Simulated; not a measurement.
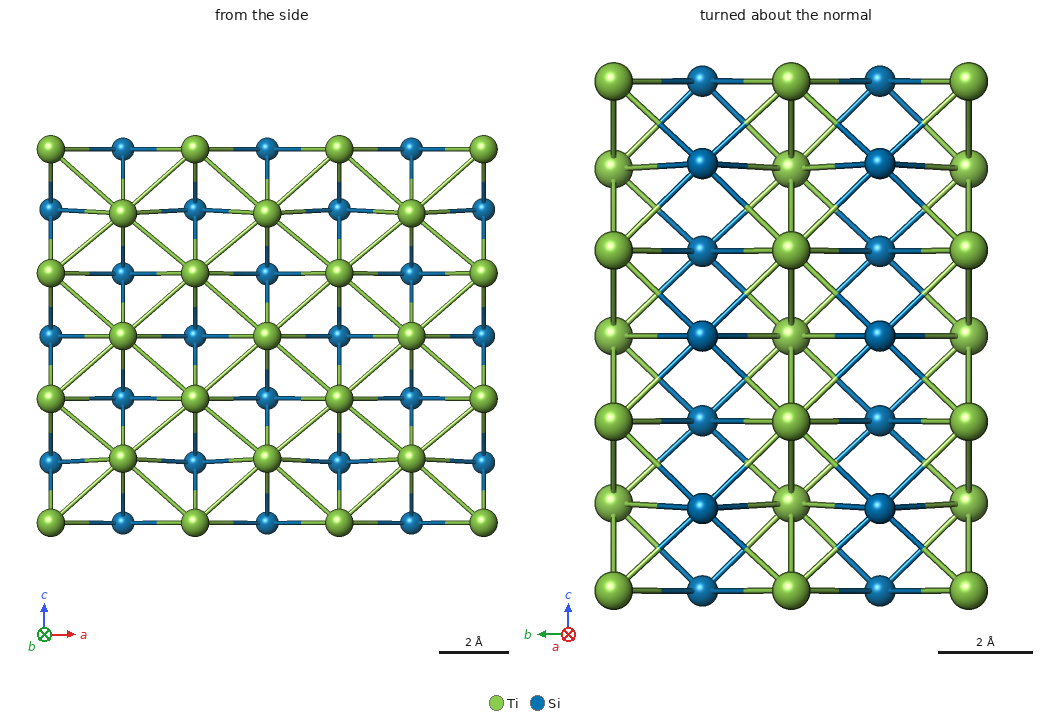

A ball-and-stick picture of a periodic slab, seen from the side and turned about the normal. The surface normal points up in side views; the vacuum is left out. 3×1 cells are drawn in the plane, with atoms at the edges repeated.

The cell holds 14 Ti, 14 Si. The slab was cut from bulk TiSi (Cmmm).

**Give the termination of both faces.**

The top face ends in Si and Ti, the bottom face in Si and Ti. The two faces are alike.

**How far does the slab extend along the normal?**

About 11 Å from the lowest to the highest atom.

**State the number of planes and their content from above.**

Seven planes: TiSi / TiSi / TiSi / TiSi / TiSi / TiSi / TiSi.

**Along which plane was the crystal cut?**

(1 0 0).

Setup: unnamed code, DFT PBE, scalar-relativistic, plane waves, PAW; an energy cutoff of 420 eV, an 8×5×1 sampling of the Brillouin zone, Gaussian smearing of 0.1 eV, no spin polarisation.

**State the work functions.**

3.86 eV on both faces.

The initial geometry was a structure based on an entry of the Crystallography Open Database, from which, or from its relaxed cell, a slab was cut. The atoms were relaxed in a fixed cell with DFT PBE, scalar-relativistic, plane waves, PAW.

Cost: the PBE relaxation behind this (28 atoms in its input) took 6.1 min (wall time) on 4 threads of Arm Neoverse V2, with a peak memory of 3 GiB. The command was `dft run input.yaml --threads 4 --pin off --max-ram 10240MiB --backend cpu --events-out ev --progress --plain --runs-dir out`. The host was shared with other jobs. The program was a development build.
